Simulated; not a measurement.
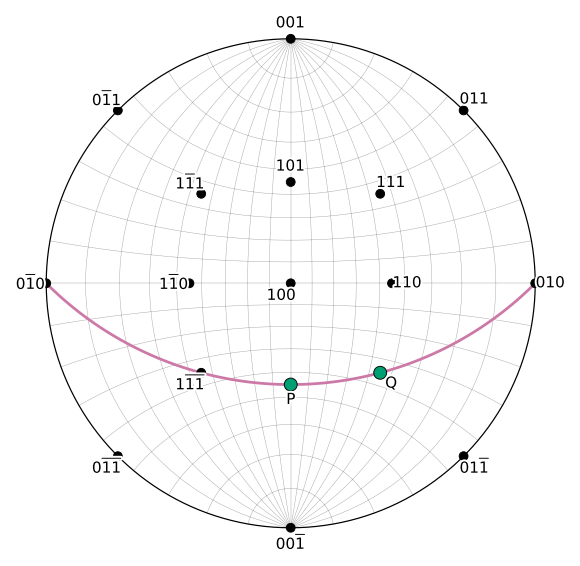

Crystal: Al3GaAs4, the end point of a relaxation with DFT PBE, scalar-relativistic, plane waves, PAW. Stereographic projection of plane normals (upper hemisphere) centred on (1 0 0). All values are computed from the atomic coordinates in the standard setting (tolerance 0.002 Å).

a = 5.733 Å, b = 5.733 Å, c = 5.733 Å, α = 90.00°, β = 90.00°, γ = 90.00°.

### Index the poles marked P, Q.

P is (1 0 −1), 45.0° from the centre; Q is (1 1 −1), 54.7° from the centre.

### Which zone does the coloured great circle trace?

The zone [1 0 1]: its poles satisfy h + l = 0.

### What is the angle between the normals of (0 0 −1) and (0 1 1), and what are their d_hkl = 1/|g|?

135.0°; d = 5.733 Å and 4.054 Å.

The PBE cell relaxation behind this (8 atoms in its input) took 60 s of wall time on one thread of Intel Xeon Platinum 8259CL (Skylake/Cascade Lake), with a peak memory of 0.58 GiB. The host was shared with other jobs. The program was a development build.
